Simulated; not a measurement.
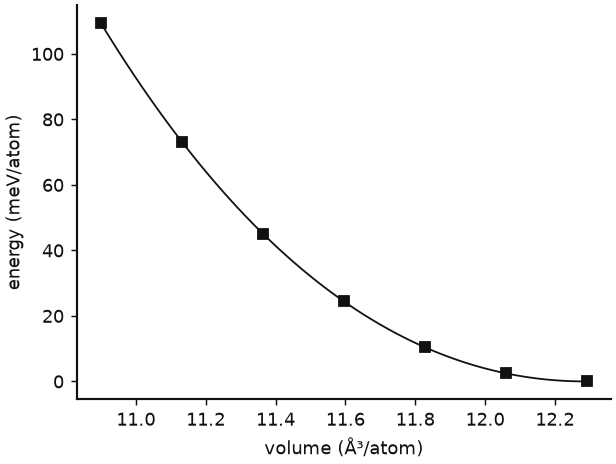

The figure shows the energy against volume for Ti₂O, space group P-3m1 (No. 164).

Structure:
```yaml
crystal:
  lattice:
    - [2.91940, 0.00000, 0.00000]
    - [-1.45970, 2.52827, 0.00000]
    - [0.00000, 0.00000, 4.71300]
  atoms:
    - { symbol: Ti, position: [0.33333, 0.66667, 0.72126] }
    - { symbol: Ti, position: [0.66667, 0.33333, 0.27874] }
    - { symbol: O, position: [0.00000, 0.00000, 0.00000] }
```

Method: plane-wave DFT, no spin polarisation; energies at scaled volumes of the given cell, shape and fractions fixed, counted from the fit's minimum, third-order Birch-Murnaghan fit. Level: PBE.

```json
{"setting": "k mesh", "value": "10×10×6"}
{"setting": "occupations", "value": "Fermi–Dirac"}
{"setting": "smearing width", "value": "0.05 eV"}
{"setting": "potentials", "value": "built-in PAW"}
{"setting": "wave cutoff", "value": "420 eV"}
{"setting": "density cutoff", "value": "1680 eV"}
```

This calculation gives: equilibrium volume 12.29 Å³/atom and bulk modulus 182 GPa.

Now the level changes from PBE to PBEsol. The second calculation uses k mesh 10×10×6. Predict the effect.

The equilibrium volume falls from 12.29 to 11.85 Å³/atom (−3.6 %) and the bulk modulus rises from 182 to 199 GPa (+9.3 %).

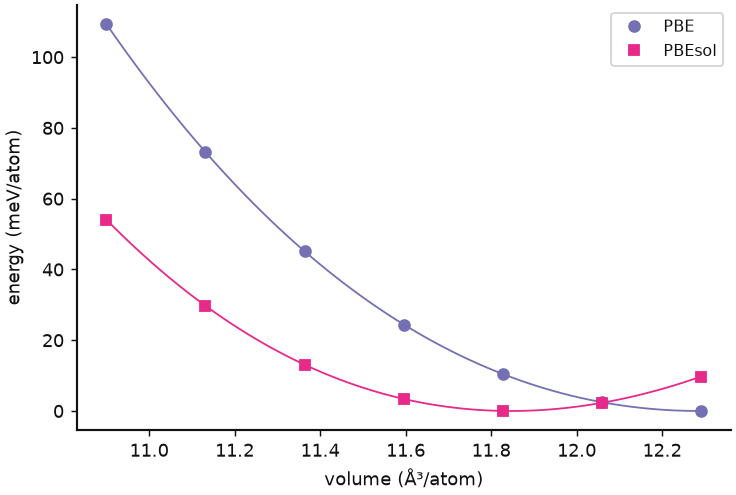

The two results together.

For PBE, limits of the calculation: the fit and the printed pressures may not fully agree, or the minimum may lie near the end of the range; the atomic fractions, and in a volume scan the shape, are frozen while scaling, which makes layered, chain and framework solids too stiff.

For PBEsol, limits of the calculation: the atomic fractions, and in a volume scan the shape, are frozen while scaling, which makes layered, chain and framework solids too stiff.

V0 and the bulk modulus come from third-order Birch–Murnaghan fits.

Wall times with 3 atoms in the input: PBEsol single point (7 runs), 1.7 to 2.9 s each; PBE single point (7 runs), 2.1 to 3.6 s each; PBEsol equation of state, 16 s; PBE equation of state, 19 s. They ran on one thread of Intel Xeon at 2.3 GHz. This isn't a like-for-like benchmark. The hosts were shared with other jobs. The program was a development build.
